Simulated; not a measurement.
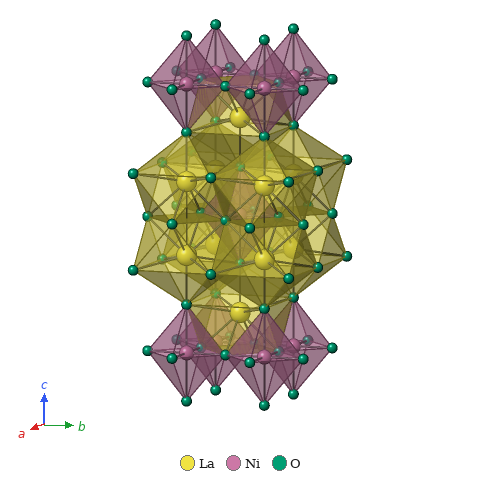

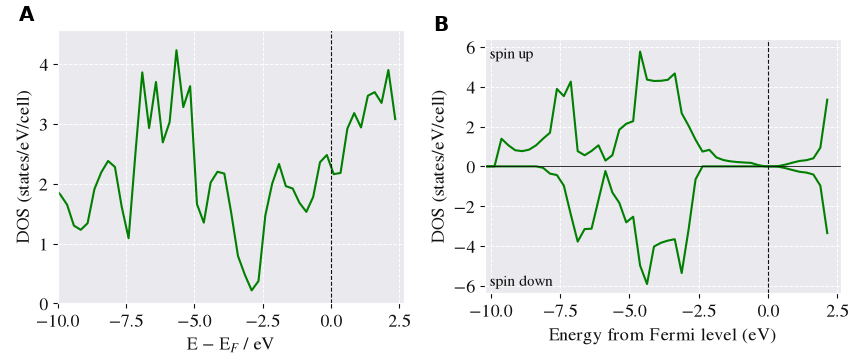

The first picture shows a structure, the second two computed total densities of states of different materials (energies from the Fermi level, put mid-gap where there is a gap). The structure was calculated with DFT with r2SCAN, PAW plane waves, Ueff = 6.02 eV on Ni d, spin-polarised.

**Which plot belongs to the structure shown?**

B. The structure is La$_{2}$NiO$_{4}$, space group I4/mmm (No. 139), 7 atoms in the cell, a database entry, rescaled, and the calculation gives a gap of 0.4 eV. The other plot: A is B$_{5}$W$_{2}$, space group P1 (No. 1), 7 atoms in the cell, a distorted cell (PBE, metal).

Cost: of two timed runs behind this (inputs of 7 atoms), the shorter needed 5.8 s of wall time and the longer 1.8 min, on one thread (processor not recorded). The program was a development build.
